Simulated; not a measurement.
AlSb

```cif
data_structure
_symmetry_space_group_name_H-M 'P 1'
_symmetry_Int_Tables_number 1
_cell_length_a 6.0432
_cell_length_b 6.0432
_cell_length_c 6.0432
_cell_angle_alpha 90.000
_cell_angle_beta 90.000
_cell_angle_gamma 90.000
_cell_volume 220.70
loop_
_atom_site_label
_atom_site_type_symbol
_atom_site_fract_x
_atom_site_fract_y
_atom_site_fract_z
_atom_site_occupancy
Sb1 Sb 0.50000 0.50000 0.00000 1
Sb2 Sb 0.00000 0.50000 0.50000 1
Sb3 Sb 0.00000 0.00000 0.00000 1
Sb4 Sb 0.50000 0.00000 0.50000 1
Al1 Al 0.25000 0.75000 0.25000 1
Al2 Al 0.75000 0.75000 0.75000 1
Al3 Al 0.75000 0.25000 0.25000 1
Al4 Al 0.25000 0.25000 0.75000 1
```

Space group F-43m; computed pressure about 5 GPa in this cell.

Level of theory: the program Kohn-Sham DFT of a periodic cell, PBE, built-in PAW.

Core electrons are frozen (PAW), and the valence fields are smoothed inside the atomic spheres.

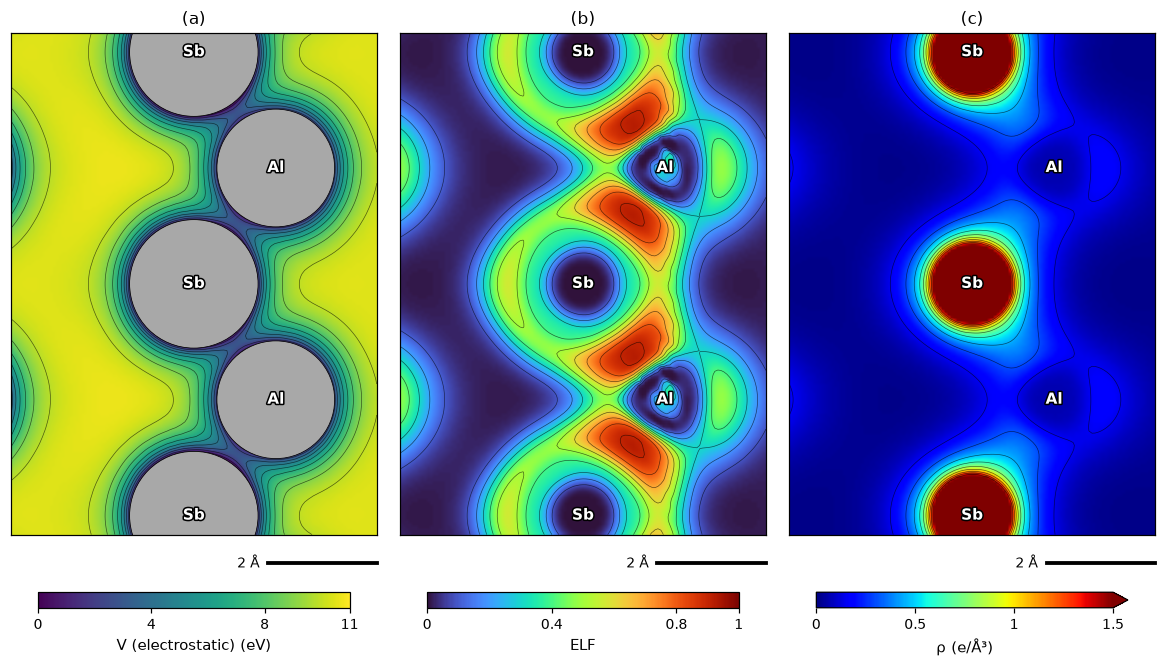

Figure 1. (a) electrostatic potential (local pseudopotential plus Hartree) felt by an electron; (b) ELF; (c) valence electron density on the (011) plane of the conventional cell. Grey discs cover the atomic cores in the potential map.

### What does the map show?

- The plane passes through Sb and Al nuclei.
- Al–Sb (2.62 Å): ρ is about 0.44 e/Å³ halfway; the ELF peaks at about 0.90 between the atoms; a covalent bond.
- Between the atoms the lowest density in this plane is 0.01 e/Å³.
- Outside the cores the potential energy rises away from the atoms and is highest about 2.6 Å from the nearest atoms; its zero is arbitrary.

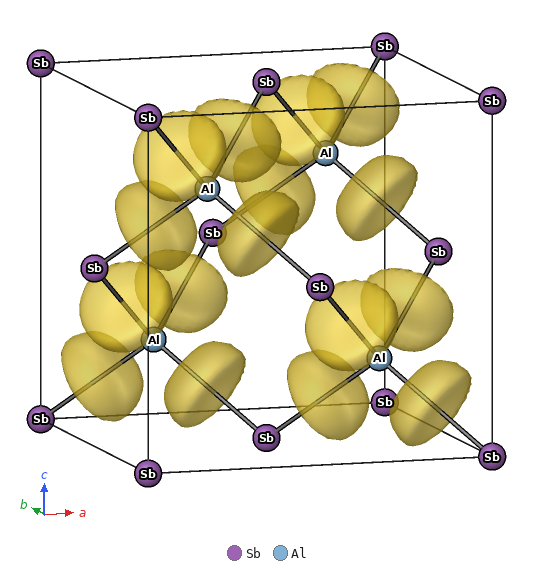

Figure 2. Isosurface of the electron localisation function at 0.7 (yellow), seen slightly off an axis. Core shells and regions of very low density are left out. Sticks mark near contacts.

### Where are the electrons localised?

The ELF exceeds this value in 16 regions between bonded Al–Sb atoms (shared pairs), counted in one cell of 8 atoms. Regions shared between cells count once.

### Does the calculation give a band gap?

It is gapped, with a Kohn–Sham gap of 1.1 eV on the k-point mesh, an upper bound to the gap of this method.

A run of the PBE single point behind this (2 atoms in its input) took 1.8 s of wall time on one thread of Intel Xeon at 2.3 GHz, with a peak memory of 0.35 GiB. Launch command: `dft run input.yaml --threads 1 --pin off --max-ram 3584MiB --backend cpu --events-out ev --progress --plain --runs-dir out`. The host was shared, so the time is rough. The program was a development build.
